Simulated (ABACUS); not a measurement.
## A series of single points on ZrS2

System: ZrS2 (P-3m1, 3 atoms in the cell).
Method: Kohn-Sham DFT of a periodic cell, PBE, PseudoDojo NC SR 0.4.1 PBE standard, no spin polarisation (ABACUS 3.10.1).

The 7 runs differ only in the geometry, by an even scaling of the cell at fixed fractional positions. The structure derives from a Materials Project entry.

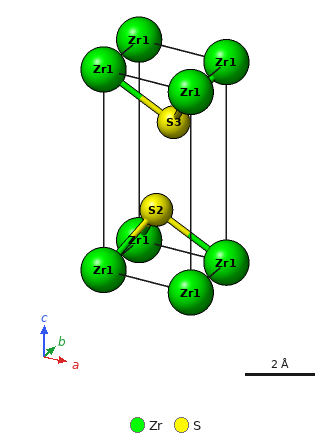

Figure 1. The structure of run 4 (ball-and-stick view of the cell of the calculation, seen slightly off an axis; atoms are numbered from 1 in the order of the input).

**The input of run 4**
```
INPUT_PARAMETERS
suffix              ZrS2
calculation         scf
basis_type          lcao
pseudo_dir          ./
orbital_dir         ./
symmetry            1
dft_functional      pbe
ecutwfc             100
pseudo_rcut         10
nspin               1
nbands              16
ks_solver           genelpa
smearing_method     fd
smearing_sigma      0.00367493
scf_thr             1e-07
scf_nmax            100
mixing_type         broyden
mixing_beta         0.7
cal_force           1
cal_stress          1
out_mul             1
out_chg             1
out_pot             2
out_elf             1
```

**File STRU of run 4**
```
ATOMIC_SPECIES
Zr 91.2240 Zr.upf
S 32.0600 S.upf

NUMERICAL_ORBITAL
Zr_confined-atom_8au_3s2p2d1f.orb
S_confined-atom_7au_2s2p1d.orb

LATTICE_CONSTANT
1.8897261246

LATTICE_VECTORS
3.6913825498 0.0000000000 0.0000000000
-1.8456912749 3.1968310632 0.0000000000
0.0000000000 0.0000000000 6.0410770100

ATOMIC_POSITIONS
Direct

Zr
0.0
1
0.0000000000 0.0000000000 0.0000000000 1 1 1

S
0.0
2
0.3333333333 0.6666666667 0.2379099700 1 1 1
0.6666666667 0.3333333333 0.7620900300 1 1 1
```

**File KPT of run 4**
```
K_POINTS
0
Gamma
8 8 5 0 0 0
```

Command:
```bash
OMP_NUM_THREADS=1 mpirun -np 4 abacus > log
```

Run 2 differs from it as follows:
```diff
-out_chg             1
-out_pot             2
-out_elf             1
-3.6913825498 0.0000000000 0.0000000000
--1.8456912749 3.1968310632 0.0000000000
-0.0000000000 0.0000000000 6.0410770100
+3.6414928861 0.0000000000 0.0000000000
+-1.8207464431 3.1536253471 0.0000000000
+0.0000000000 0.0000000000 5.9594308256
```

**Results, with one run withheld**

```csv
run,volume per atom (Å³),"free energy per atom, from the lowest run given (meV)",pressure (GPa),gap on the mesh (eV)
1,22.337,36.90,7.50,1.01
2,22.813,?,?,?
3,23.288,6.29,2.97,1.04
4,23.763,0.40,1.03,1.05
5,24.238,0.00,−0.73,1.06
6,24.714,4.55,−2.31,1.06
7,25.189,13.58,−3.75,1.07
```

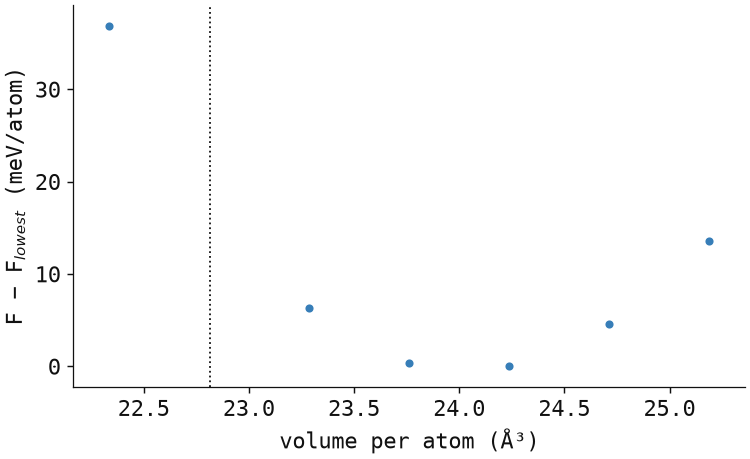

Figure 2. Free energy per atom of the runs given; the dotted line marks run 2.

Fit the runs given and predict run 2.

A cubic polynomial in V^(−2/3) (the Birch–Murnaghan form), fitted to the 6 runs given, misses them by at most 0.01 meV per atom. With x = V^(−2/3) − 0.12055 Å⁻², it reads F = −0.2235 + 995.98 x + 1.0317e+06 x² + 3.0374e+05 x³ (meV per atom). At run 2 it gives 18.22 meV per atom, and the run itself gives 18.24. The slope of the fit gives a pressure −dF/dV of 5.12 GPa there, and the run prints 5.12 GPa. The fit has its minimum at 24.036 Å³ per atom, where V d²F/dV² gives 88.1 GPa. Cell shape and fractional positions are held, so this is the stiffness under even scaling; the relaxed bulk modulus wasn't computed and can be far lower in a crystal of layers, chains or molecules like this one. The gap on the mesh goes, without turning, from 1.01 eV in run 1 to 1.07 eV in run 7; run 2 has 1.03 eV. These are gaps of this functional on this mesh, which can miss the band edges; they aren't the measured gap.

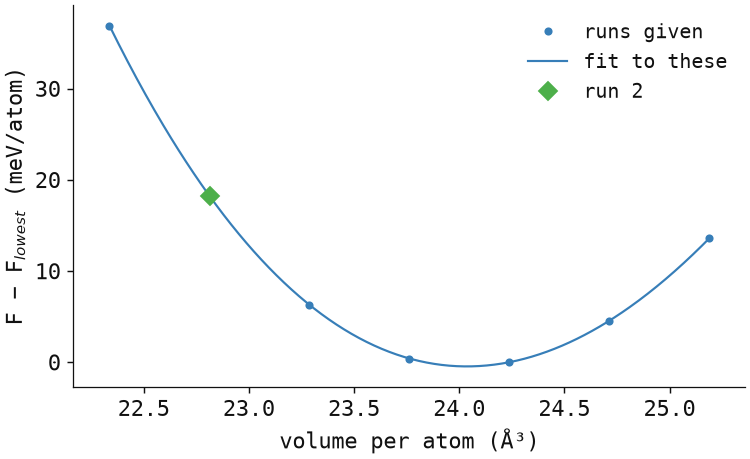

Figure 3. The fit and the withheld run.

**Some lines of the output (run 2)**
```
[...]
 E_Fermi        0.5482405123         7.4591948411
 E_Fermi        0.5502901511         7.4870816077
 E_Fermi        0.5507694422         7.4936026978
 E_Fermi        0.5520376889         7.5108580799
 E_Fermi        0.5521426339         7.5122859298
 E_Fermi        0.5522077265         7.5131715606
 E_Fermi        0.5522103624         7.5132074235
 E_Fermi        0.5522115646         7.5132237802
 E_KS(sigma->0) -145.7131573868      -1982.5292140314
 E_Fermi        0.5522115233         7.5132232188
 final etot is -1982.529215 eV
 EFERMI = 7.5132232188 eV
 TOTAL-PRESSURE: 51.217639 KBAR
 !FINAL_ETOT_IS -1982.5292150398570357 eV
```

Notes: Points of doubt noted for this run: home made orbitals.

Wall times with 3 atoms in the input: PBE equation of state (6 runs), 6.2 to 7.5 s each; PBE single point, 7.5 s. They ran on 4 MPI ranks of Intel Xeon at 2.6 GHz (Ice Lake). This isn't a like-for-like benchmark. The hosts were shared with other jobs, which can slow a run.
